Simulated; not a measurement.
Start from this file.

```xyz
6
Lattice="4.7828 0.0000 0.0000 0.0000 4.7828 0.0000 0.0000 0.0000 3.2258" Properties=species:S:1:pos:R:3 pbc="T T T"
Sn    2.3914    2.3914    1.6129
Sn    0.0000    0.0000    0.0000
O     0.9274    3.8555    1.6129
O     3.8555    0.9274    1.6129
O     1.4641    1.4641    0.0000
O     3.3188    3.3188    0.0000
```

### Give a crystallographic description of this input.

The solid is SnO$_{2}$. The structure has P4_2/mnm (No. 136) symmetry and a primitive tetragonal lattice. Its structure type: rutile. The cell holds 6 atoms (2 Sn, 4 O), Z = 2. The polyhedra are SnO6 octahedra; they share corners and edges. Around each Sn lie six O in a distorted octahedral arrangement at 2.07 to 2.08 Å. The O atoms are each bonded to three Sn at 2.07 to 2.08 Å. The bonds build a three-dimensional framework.

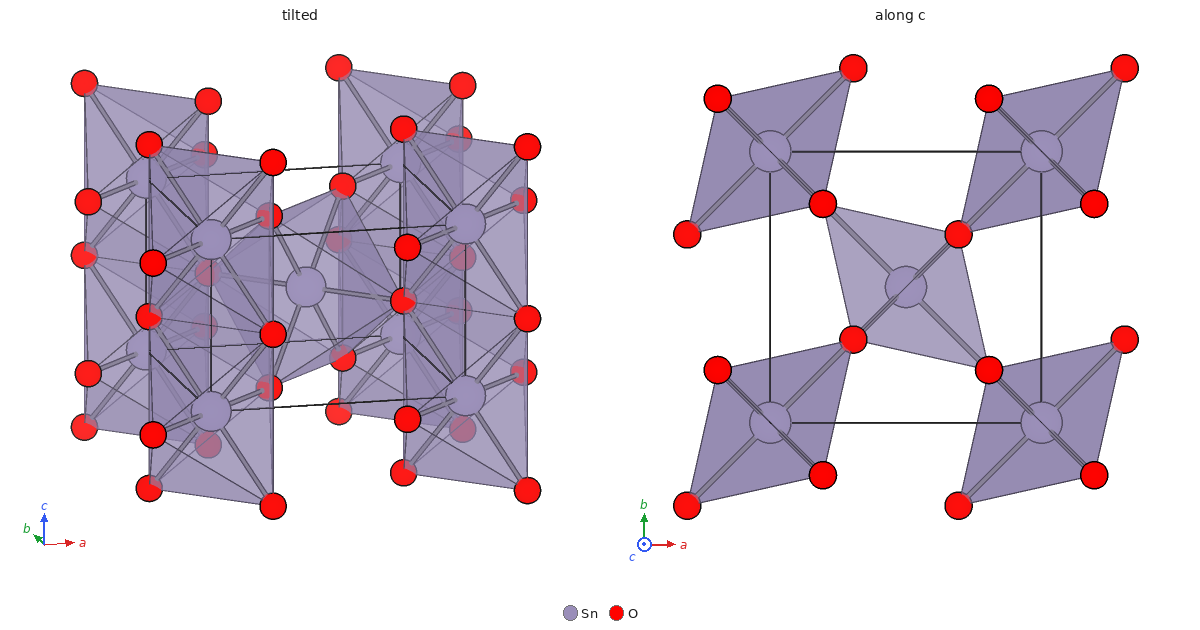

An orthographic polyhedral view of the structure, slightly off an axis and along the c axis. The edges of the conventional unit cell are marked. Some atoms of the next cells are drawn as well. Colours: tin purple, oxygen red.

Provenance: a structure listed in the Materials Project. Earlier steps of the study may have refined or changed the cell and positions. It was the input of a calculation with the program.

The run behind this (6 atoms in its input, 2 SCF iterations) took 6.7 s of wall time on one thread of Intel Xeon Platinum 8488C (Sapphire Rapids), with a peak memory of 0.44 GiB. Launch command: `dft run input.yaml --threads 1 --pin off --max-ram 2560MiB --backend cpu --events-out ev --progress --plain --runs-dir out`. The host was shared with other jobs. The program was a development build.
